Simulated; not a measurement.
## Energy of TiAl along a strain of the cell

System: TiAl (Pmmm, 2 atoms in the cell).
Method: DFT r2SCAN, scalar-relativistic, plane waves, PAW, no spin polarisation.

The 8 runs differ only in the geometry, by a strain of the cell at fixed fractional positions. Against run 5, the strain is εyy = η. The structure derives from an entry of the Crystallography Open Database.

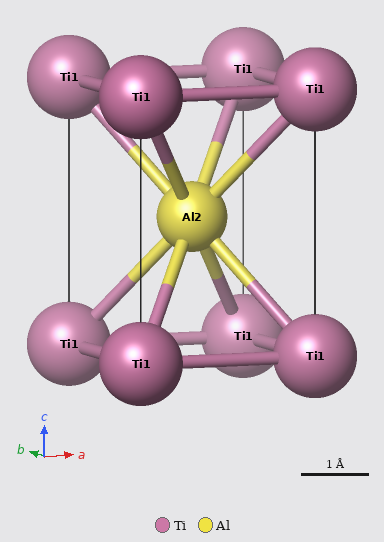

Figure 1. The structure of run 5 (ball-and-stick view of the cell of the calculation, seen at an oblique angle; atoms are numbered from 1 in the order of the input).

## Input of run 5
```yaml
crystal:
  lattice:
    - [2.8373, 0.0, 0.0]
    - [0.0, 2.922419, 0.0]
    - [0.0, 0.0, 4.0591]
  atoms:
    - { symbol: Ti, position: [0.0, 0.0, 0.0] }
    - { symbol: Al, position: [0.5, 0.5, 0.5] }
basis:
  ecutwfc: 500
kpoints:
  mp_grid: { grid: [16, 16, 12] }
hamiltonian:
  xc: r2scan
scf:
  occupations: { method: gaussian, width: 0.15 }
output:
  forces: true
  stress: true
  eigenvalues: true
```

Command:
```bash
dft run input.yaml --threads 1 --pin off --max-ram 2560MiB --backend cpu --events-out ev --progress --plain --runs-dir out
```

Run 3 differs from it as follows:
```diff
-    - [0.0, 2.922419, 0.0]
+    - [0.0, 2.752181, 0.0]
```

## Results, with one run withheld

```csv
run,strain parameter η (%),"free energy per atom, from the lowest run given (meV)",pressure (GPa)
1,−8.7379,29.59,6.11
2,−7.2816,13.64,3.81
3,−5.8252,?,?
4,−4.3689,0.00,−0.25
5,0.0000,16.83,−5.14
6,1.4563,30.44,−6.50
7,2.1845,38.48,−7.13
8,2.9126,47.27,−7.73
```

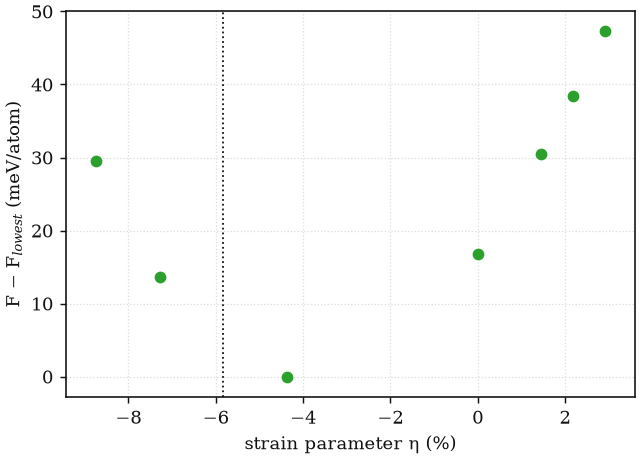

Figure 2. Free energy per atom of the runs given; the dotted line marks run 3.

Fit the runs given and predict run 3.

A cubic polynomial in the coordinate, fitted to the 7 runs given, misses them by at most 0.06 meV per atom. With x = η + 1.9764, it reads F = 4.3042 + 4.4207 x + 1.0242 x² − 0.026928 x³ (meV per atom). At run 3 it gives 4.00 meV per atom, and the run itself gives 3.98. The fit has its minimum at η = −3.9767 %.

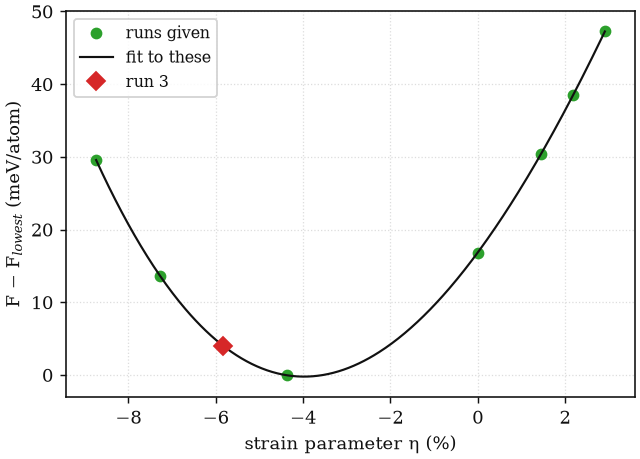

Figure 3. The fit and the withheld run.

## Output, shortened to warnings, some set-up lines, iterations and results (run 3)
```
Basis set: ecut = 500 eV, 811 PW (Γ), exchange–correlation on 96×96×120 points (64 copies of the dense FFT grid, shifted against one another)
Symmetry: 8 space group operations
k-points: 567 of 3072
Initial density: superposition of atomic densities (neutral atoms: chi_scale 0, normalization atom), corrected by the library's trained network
[...]
SCF iter   1: F=—  HF=-3045.652578 eV  |F-HF|=—  |Δ(HF+E_count)|=         —  Δρ=1.18e-2  dr2=3.77e-2  dr2_τ=1.95e-2  ethr=1.77e-3  ⟨swp⟩=4.9  Hψ=34184  notcnv=0
SCF iter   2: F=—  HF=-3045.684494 eV  |F-HF|=—  |Δ(HF+E_count)|=   3.19e-2  Δρ=4.14e-3  dr2=3.51e-3  dr2_τ=5.87e-4  ethr=2.52e-4  ⟨swp⟩=2.5  Hψ=17132  notcnv=0  defer=64
SCF iter   3: F=—  HF=-3045.684928 eV  |F-HF|=—  |Δ(HF+E_count)|=   4.33e-4  Δρ=1.90e-3  dr2=7.83e-4  dr2_τ=4.27e-5  ethr=2.34e-5  ⟨swp⟩=2.4  Hψ=8981  notcnv=0  defer=64
SCF iter   4: F=—  HF=-3045.685258 eV  |F-HF|=—  |Δ(HF+E_count)|=   3.31e-4  Δρ=8.45e-4  dr2=2.44e-4  dr2_τ=1.80e-5  ethr=5.22e-6  ⟨swp⟩=2.7  Hψ=10385  notcnv=0  defer=64
SCF iter   5: F=—  HF=-3045.685261 eV  |F-HF|=—  |Δ(HF+E_count)|=   2.97e-6  Δρ=1.71e-4  dr2=3.51e-6  dr2_τ=3.58e-7  ethr=1.62e-6  ⟨swp⟩=2.2  Hψ=8179  notcnv=0  defer=64
SCF iter   6: F=—  HF=-3045.685264 eV  |F-HF|=—  |Δ(HF+E_count)|=   2.21e-6  Δρ=1.94e-5  dr2=6.23e-8  dr2_τ=3.34e-9  ethr=6.67e-10  ⟨swp⟩=3.2  Hψ=26816  notcnv=0
SCF iter   7: F=-3045.685264 eV  HF=-3045.685264 eV  |F-HF|=1.29e-9  |Δ(HF+E_count)|=   1.93e-8  Δρ=4.37e-6  dr2=3.64e-9  dr2_τ=2.27e-10  ethr=4.15e-10  ⟨swp⟩=2.0  Hψ=23694  …
SCF 1 converged in 7 iterations: F = -3045.685264 eV  dr2 = 3.64e-9
SCF converged after 7 iterations
Free energy (F): -3045.685264 eV
Harris-Foulkes:  -3045.685264 eV  (|F-HF|=1.29e-9)
Internal energy: -3045.667592 eV  (E = F + TS)
E sigma→0 (E₀):  -3045.676428 eV
Entropy (-TS):   -0.017672 eV (-8.836 meV/atom)
Fermi energy:    11.287479 eV
--- Per-component energies (eV) ---
  E_band       = -173.989351
  E_kinetic    = 297.784296
  E_local      = -1065.025341  (includes V_loc(G=0)·N_el)
  E_nonlocal   = 17.962264
  E_hartree    = 457.300318
  E_xc         = -130.532197
  E_vxc        = -165.124262  (∫ρ·V_xc dr)
  E_paw        = -1530.630909  (= ΣΔE_a)
  E_vpaw       = -184.538938  (= ΣTr[D̂ρ^β])
  E_aug_tail   = 0.000095  (compensation charges beyond the density's cutoff)
  E_vtau       = 10.352460  (kinetic-family band-sum trace: ∫τ·v_τ [+ j·A + Jᵃ·Aᵃ] dr)
  E_ewald      = -1092.212553
  E_core_change = -0.313565  (= ΣΔE_core)
  E_smearing   = -0.017672  (= −TS)
  E_closure    = 0.000000  (closes the sum)
  Σ components = -3045.685264   (vs F -3045.685264, Δ=0.00e0)
--- Forces (eV/Å), atoms counted from 1 ---
  atom   1  Ti     0.00000000     0.00000000     0.00000000
  atom   2  Al     0.00000000     0.00000000     0.00000000
  max |Σ_I F_I| component: 9.86e-32 eV/Å
--- Stress (GPa, compression-positive) ---
       -0.477469       0.000000       0.000000
        0.000000       4.396113       0.000000
        0.000000       0.000000       1.154962
  P = ⅓ Tr σ = 1.6912 GPa (16.912 kbar)
```

Timing: 8 timed runs behind this (r2SCAN single point; inputs of 2 atoms) took 23 to 36 s of wall time each (median 29 s), on one thread of Arm Neoverse V2. The hosts were shared with other jobs. The program was a development build.
